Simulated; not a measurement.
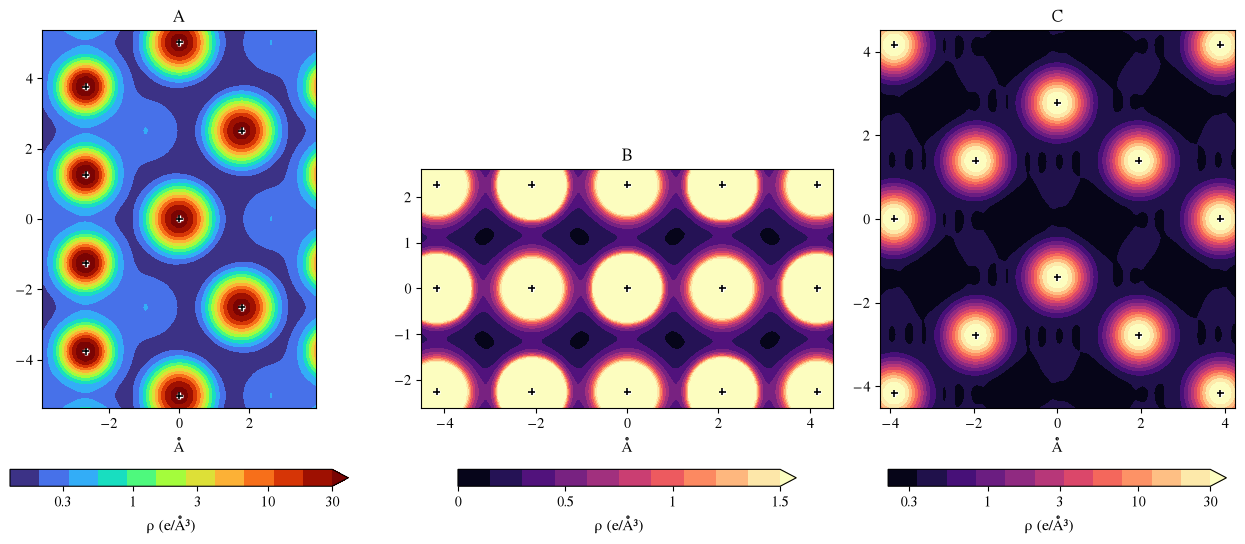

The valence charge density (pseudo) of 3 systems, each on a plane through atoms (crosses mark nuclei in the plane).

All numbers below come from Kohn-Sham DFT of a periodic cell, PBE, built-in PAW.

System 1: FeO, the (110) plane of the conventional cell. Space group I4/mmm; a cell that goes back to a database of computed crystals (as listed there, or changed since), not necessarily the ambient phase; computed pressure about −9 GPa in this cell; spin-polarised.

```
Fe O
1.0
     3.20421    0.00000    0.00000
     0.00000    3.20421    0.00000
     0.00000    0.00000    4.16678
Fe O
2 2
Direct
  0.00000 0.00000 0.00000
  0.50000 0.50000 0.50000
  0.00000 0.00000 0.50000
  0.50000 0.50000 0.00000
```

System 2: Co, the (110) plane of the conventional cell. Space group P6₃/mmc; a cell that goes back to a database of computed crystals (as listed there, or changed since), not necessarily the ambient phase; computed pressure about 30 GPa in this cell; spin-polarised.

System 3: YbNi$_{2}$, the (011) plane of the conventional cell. Space group Fd-3m; computed pressure about 2 GPa in this cell; no Hubbard U on the f states and no spin–orbit coupling; spin-polarised.

```
CELL_PARAMETERS angstrom
7.09900 0.00000 0.00000
0.00000 7.09900 0.00000
0.00000 0.00000 7.09900
ATOMIC_POSITIONS crystal
Yb 0.25000 0.25000 0.25000
Yb 0.75000 0.75000 0.25000
Yb 0.75000 0.25000 0.75000
Yb 0.25000 0.75000 0.75000
Yb 0.00000 0.00000 0.00000
Yb 0.50000 0.50000 0.00000
Yb 0.50000 0.00000 0.50000
Yb 0.00000 0.50000 0.50000
Ni 0.87500 0.12500 0.37500
Ni 0.37500 0.62500 0.37500
Ni 0.37500 0.12500 0.87500
Ni 0.87500 0.62500 0.87500
Ni 0.87500 0.37500 0.12500
Ni 0.37500 0.87500 0.12500
Ni 0.37500 0.37500 0.62500
Ni 0.87500 0.87500 0.62500
Ni 0.62500 0.37500 0.37500
Ni 0.12500 0.87500 0.37500
Ni 0.12500 0.37500 0.87500
Ni 0.62500 0.87500 0.87500
Ni 0.62500 0.12500 0.12500
Ni 0.12500 0.62500 0.12500
Ni 0.12500 0.12500 0.62500
Ni 0.62500 0.62500 0.62500
```

> Match each panel to its system.

Panel A is system 3, YbNi$_{2}$: the plane holds Yb and Ni. Ni–Ni (2.51 Å): ρ at the midpoint is about 0.32 e/Å³. Panel B is system 1, FeO: the plane holds Fe and O. Fe–O (2.08 Å): ρ at the midpoint is about 0.48 e/Å³. Panel C is system 2, Co: the plane holds Co. Co–Co (2.39 Å): the density is about 0.4 e/Å³ at the midpoint.

Wall-clock times: PBE single point (2 runs, 2 to 6 atoms), 7.8 to 23 s each; PBE cell relaxation (4 atoms), 61 s. They ran on 2 threads of Arm Neoverse V1. Launch command: `dft run input.yaml --threads 2 --pin off --max-ram 5632MiB --backend cpu --events-out ev --progress --plain --runs-dir out`. Each time covers all that its run computed. The hosts were shared with other jobs. The program was a development build.
